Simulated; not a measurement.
The coordinates of a crystal:

```cif
data_structure
_symmetry_space_group_name_H-M 'P 63 m c'
_symmetry_Int_Tables_number 186
_cell_length_a 3.9930
_cell_length_b 3.9930
_cell_length_c 6.5867
_cell_angle_alpha 90.000
_cell_angle_beta 90.000
_cell_angle_gamma 120.000
_cell_volume 90.95
loop_
_atom_site_label
_atom_site_type_symbol
_atom_site_symmetry_multiplicity
_atom_site_Wyckoff_symbol
_atom_site_fract_x
_atom_site_fract_y
_atom_site_fract_z
_atom_site_occupancy
Ga1 Ga 2 b 0.66667 0.33333 0.50054 1
As1 As 2 b 0.66667 0.33333 0.87446 1
```

> Work out the structure from the coordinates.

The compound is GaAs. The structure has P6_3mc (No. 186) symmetry and a primitive hexagonal lattice. The prototype is wurtzite. One cell contains 2 Ga, 2 As, 4 atoms in all. Ga bonds to four As in a tetrahedral arrangement at 2.45 to 2.46 Å. Each As atom has four Ga in a tetrahedral arrangement at 2.45 to 2.46 Å around it. The bonds build a three-dimensional framework.

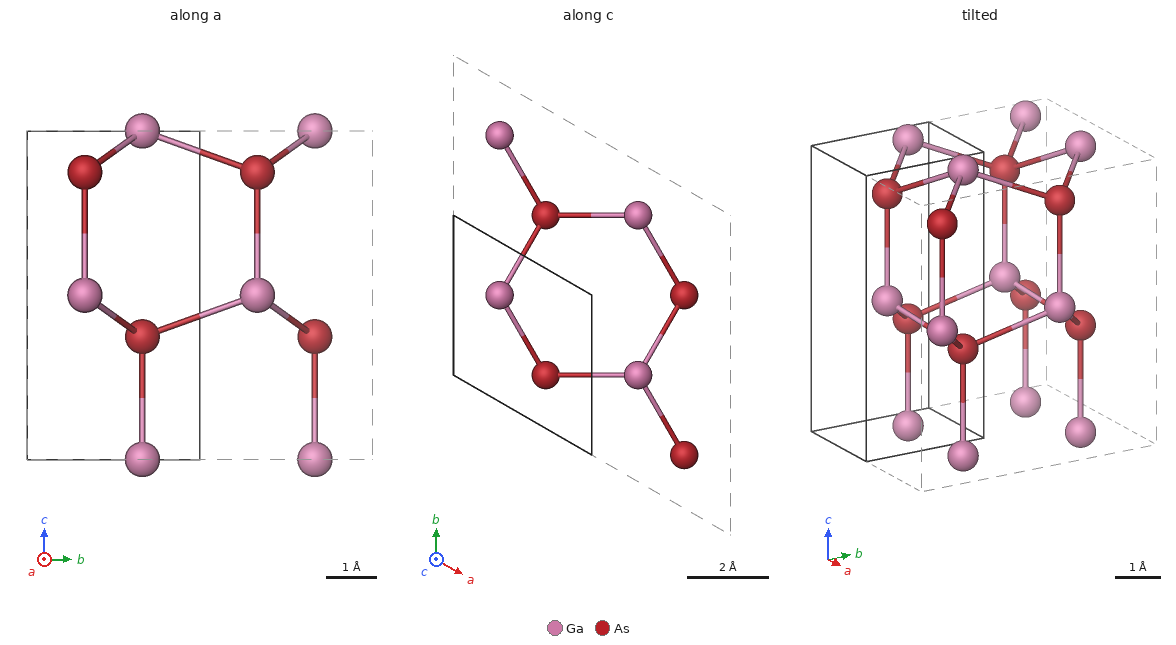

View along the a axis, along the c axis and slightly off an axis, drawn as a ball-and-stick model. Solid lines give the conventional unit cell, repeated here 2×2×1 times. Colours: gallium pink, arsenic red.

The starting point was a structure listed in the Materials Project, with elements exchanged, so it need not be a known form of the compound. It was relaxed with DFT r2SCAN, scalar-relativistic, plane waves, PAW.

The r2SCAN cell relaxation behind this (4 atoms in its input) took 88 s of wall time on one thread of Arm Neoverse V1, with a peak memory of 0.58 GiB. Launch command: `dft run input.yaml --threads 1 --pin off --max-ram 2560MiB --backend cpu --events-out ev --progress --plain --runs-dir out`. The host was shared with other jobs. The program was a development build.
